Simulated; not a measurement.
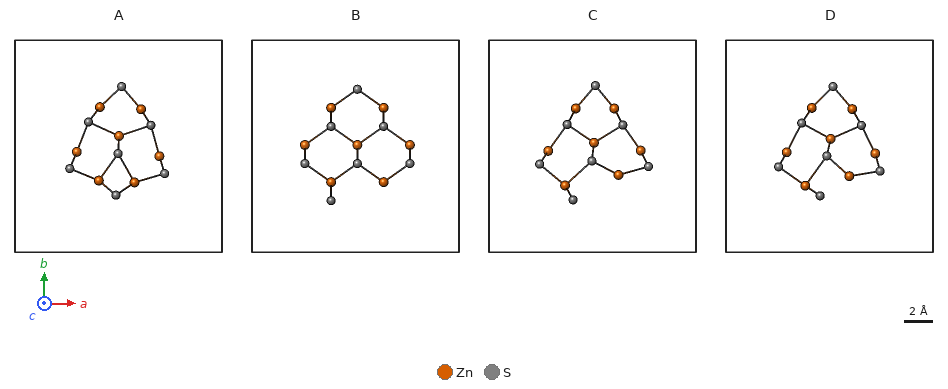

4 geometries from one relaxation of a wire of composition ZnS, in shuffled order. The picture is a ball-and-stick view of the 2 repeat of the cell, with the vacuum cut short, seen along the c axis.

Case: wire along [1 1 0], 14 atoms a period.

Level of theory: DFT PBEsol, scalar-relativistic, plane waves, PAW. (plane-wave cutoff 420 eV; k-point mesh 1 × 1 × 9; occupations gaussian; smearing width 0.05 eV; collinear spin; cell relaxed at fixed a, b, alpha, beta, gamma; force threshold 0.02 eV/Å; at most 45 steps)

> Put them in the order of the run, from the start to the converged end.

B, C, D, A. They are steps 0, 4, 8, 16, at +4.328 eV per cell of the calculation, +1.556 eV per cell of the calculation, +0.818 eV per cell of the calculation relative to the last. After 14 accepted moves (16 points after the start) the energy has fallen by 4.328 eV per cell of the calculation. Largest force component: 2.1 eV/Å at the start, 0.0096 eV/Å at the end. The line search rejected the trial step at point 12 of the run, counted from 0. The SCF was repeated once at an unchanged geometry on a basis and grid sized afresh for the cell, which shifted the energy by 2.1 meV per cell of the calculation at most. An S atom moves most relative to the centre of the atoms: 1.62 Å. Largest moves by element: S 1.62 Å, Zn 1.27 Å. Along the periodic axis the drawn cell goes c 7.574 → 7.411 Å (−2.1 %). Some distances before and after: S–Zn 4.441 → 2.462 Å, S–Zn 2.319 → 2.159 Å, S–Zn 2.319 → 2.462 Å, S–Zn 2.319 → 2.424 Å. New near contacts form, among them: S–Zn (4.44 → 2.46 Å). Bond angles that change, for instance: Zn–S–Zn 109.5° → 65.0°, S–Zn–S 109.5° → 136.9°, Zn–S–Zn 109.5° → 82.5°. The program noted that the starting moments weren't kept.

Timing: the PBEsol cell relaxation behind this (14 atoms in its input) took 12 min of wall time on 4 threads of Intel Xeon Platinum 8259CL (Skylake/Cascade Lake), with a peak memory of 2.5 GiB. Launch command: `dft run input.yaml --threads 4 --pin off --max-ram 11264MiB --backend cpu --events-out ev --progress --plain --runs-dir out`. The host was shared, and the program was a development build.
